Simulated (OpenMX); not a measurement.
System: CdI2-type Ta2N, space group P-3m1, 3 atoms in the cell, volume scaled by a factor 0.96.

```cif
data_structure
_symmetry_space_group_name_H-M 'P 1'
_symmetry_Int_Tables_number 1
_cell_length_a 3.0708
_cell_length_b 3.0708
_cell_length_c 4.8040
_cell_angle_alpha 90.000
_cell_angle_beta 90.000
_cell_angle_gamma 120.000
_cell_volume 39.23
loop_
_atom_site_label
_atom_site_type_symbol
_atom_site_fract_x
_atom_site_fract_y
_atom_site_fract_z
_atom_site_occupancy
Ta1 Ta 0.33333 0.66667 0.25471 1
Ta2 Ta 0.66667 0.33333 0.74529 1
N1 N 0.00000 0.00000 0.00000 1
```

Level of theory: LDA, OpenMX 2013 LDA set, Ta7.0-s3p2d2f1, N6.0-s2p2d1, grid cutoff 400 Ry, no spin polarisation, no spin-orbit coupling, 11×11×7 k mesh in the self-consistent step, Fermi-Dirac smearing of 0.05 eV; code OpenMX 3.8.5.

What does the calculation give for the electronic structure?

It is a metal. The density of states at the Fermi level is about 1.1 per eV and cell (mean within 0.25 eV), or 0.37 per atom. By projected weight, the states within 0.3 eV of the Fermi level are Ta almost alone. The tallest peak in the window is at −6.4 eV; by projected weight it is N (62 %) and Ta (38 %).

The density of states comes from the program's own step for it, whose mesh and broadening can differ from those of the self-consistent step. The basis of atomic orbitals isn't converged, which shifts gaps and empty levels. Spin-orbit coupling is left out, which matters for Ta. The cell is at −6 GPa in this functional. The cell comes from a database of computed structures, and whether it is the stable form of this composition wasn't checked.

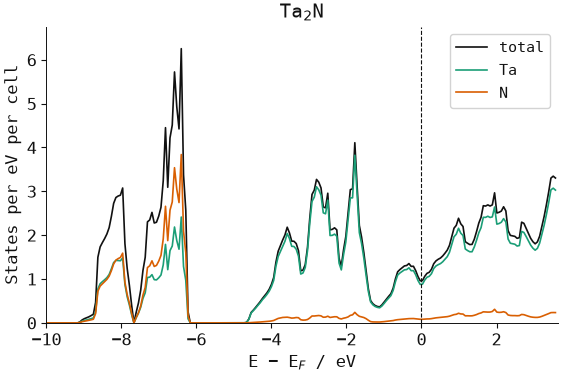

Density of states. Energies are counted from the Fermi level. The partial curves are projected on the basis orbitals (Mulliken partition).

The OpenMX run behind this (3 atoms in its input) took 3.6 min of wall time on one thread of Arm Neoverse V2. The host was shared, so the time is rough.
